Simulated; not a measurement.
TiO₂

The calculation's input:

```
crystal:
  lattice:
    - [5.1206279236, 0.0, 0.0]
    - [0.0, 9.1680775022, 0.0]
    - [0.0, 0.0, 5.4393922131]
  atoms:
    - { symbol: Ti, position: [0.1378806473, 0.1289351093, 0.9047160788] }
    - { symbol: Ti, position: [0.6378806473, 0.3710648907, 0.0952839212] }
    - { symbol: Ti, position: [0.8621193527, 0.6289351093, 0.5952839212] }
    - { symbol: Ti, position: [0.3621193527, 0.8710648907, 0.4047160788] }
    - { symbol: Ti, position: [0.8621193527, 0.8710648907, 0.0952839212] }
    - { symbol: Ti, position: [0.3621193527, 0.6289351093, 0.9047160788] }
    - { symbol: Ti, position: [0.1378806473, 0.3710648907, 0.4047160788] }
    - { symbol: Ti, position: [0.6378806473, 0.1289351093, 0.5952839212] }
    - { symbol: O, position: [0.4644743158, 0.2300337222, 0.8907148924] }
    - { symbol: O, position: [0.9644743158, 0.2699662778, 0.1092851076] }
    - { symbol: O, position: [0.5355256842, 0.7300337222, 0.6092851076] }
    - { symbol: O, position: [0.0355256842, 0.7699662778, 0.3907148924] }
    - { symbol: O, position: [0.5355256842, 0.7699662778, 0.1092851076] }
    - { symbol: O, position: [0.0355256842, 0.7300337222, 0.8907148924] }
    - { symbol: O, position: [0.4644743158, 0.2699662778, 0.3907148924] }
    - { symbol: O, position: [0.9644743158, 0.2300337222, 0.6092851076] }
    - { symbol: O, position: [0.8159821247, 0.0102856324, 0.8514795902] }
    - { symbol: O, position: [0.3159821247, 0.4897143676, 0.1485204098] }
    - { symbol: O, position: [0.1840178753, 0.5102856324, 0.6485204098] }
    - { symbol: O, position: [0.6840178753, 0.9897143676, 0.3514795902] }
    - { symbol: O, position: [0.1840178753, 0.9897143676, 0.1485204098] }
    - { symbol: O, position: [0.6840178753, 0.5102856324, 0.8514795902] }
    - { symbol: O, position: [0.8159821247, 0.4897143676, 0.3514795902] }
    - { symbol: O, position: [0.3159821247, 0.0102856324, 0.6485204098] }
basis:
  ecutwfc: 420
kpoints:
  mp_grid: { grid: [6, 4, 6] }
hamiltonian:
  xc: pbesol
scf:
  occupations: { method: gaussian, width: 0.02 }
output:
  forces: true
  stress: true
  eigenvalues: true
  write_density: true
  write_potential: true
  elf: true
  volumetric_format: npy
relax:
  adjacent_minimum: "off"
  f_tol: 0.005
  max_steps: 80
  cell: { stress_tol: 0.05 }
```

Launched as:

```sh
dft run input.yaml --threads 8 --pin off --max-ram 22528MiB --backend cpu --events-out ev --progress --plain --runs-dir out
```

Below, planes, directions and counts refer to the conventional cell (a = 5.12 Å, b = 9.17 Å, c = 5.44 Å, α = 90.00°, β = 90.00°, γ = 90.00°).

The fields are those of the relaxed geometry.

Space group Pbca; computed without spin polarisation.

Method: DFT PBEsol, scalar-relativistic, plane waves, PAW.

Core electrons are frozen (PAW), and the valence fields are smoothed inside the atomic spheres.

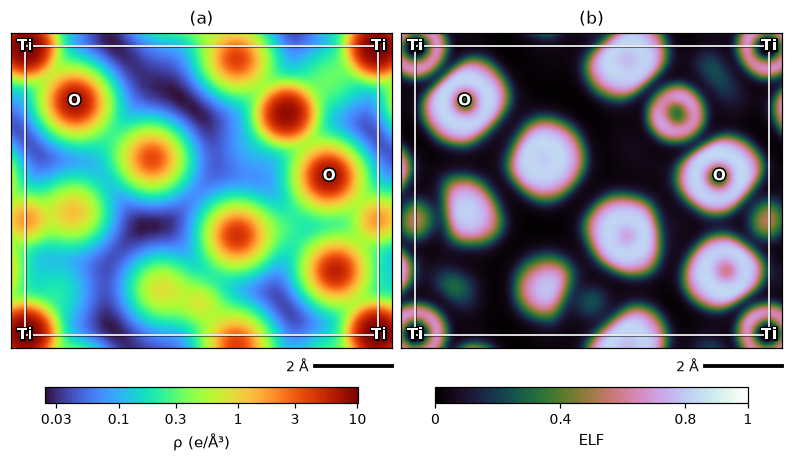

Figure 1. (a) valence charge density (pseudo); (b) electron localisation function on the (101) plane of the conventional cell.

Read the bonding off the picture.

Answer.
- The section cuts through Ti and O sites.
- Atoms just off the plane (Ti, 0.3 Å away and O, 0.3 Å away) can leave unmarked features too.
- Ti–O (1.92 Å): the density is about 0.77 e/Å³ at the midpoint; the ELF peaks at about 0.80 in the valence shell of O, 0.6 Å from its nucleus, and is about 0.20 at the midpoint: no shared electron pair shows on this line.
- Between the atoms the lowest density in this plane is 0.02 e/Å³.
- The features right at Ti lie inside the PAW spheres, where the map follows smoothed inner orbitals and isn't to be read closely.

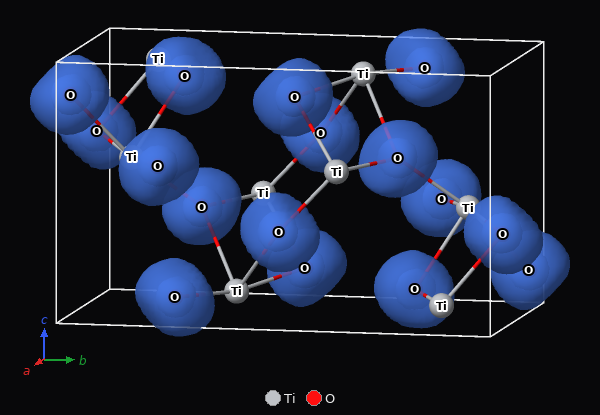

Figure 2. Isosurface of the ELF at 0.75 (blue), seen slightly off an axis. Only the valence region is drawn (cores and ρ < 0.01 e/Å³ removed). Sticks mark near contacts.

What do the ELF domains correspond to?

Answer. The ELF exceeds this value in 16 regions wrapped around O (the valence shell of each), counted in one cell of 24 atoms. Regions shared between cells count once. Profiles from the grid: Ti–O (1.86 Å): the ELF peaks at about 0.80 in the valence shell of O, 0.6 Å from its nucleus, and is about 0.25 at the midpoint: no localised pair shows between them. Ti–Ti (2.94 Å): the ELF is about 0.10 at the midpoint; no localised pair shows between them.

Does the calculation make it a metal, or give it a gap?

Answer. It is gapped, with a Kohn–Sham gap of 2.3 eV at the computed k-points, an upper bound to the gap of this method.

The PBEsol cell relaxation behind this (24 atoms in its input) needed 94 s on 8 threads of Intel Xeon at 2.7 GHz, with a peak memory of 2.3 GiB. The host was shared, so the time is rough. The program was a development build.
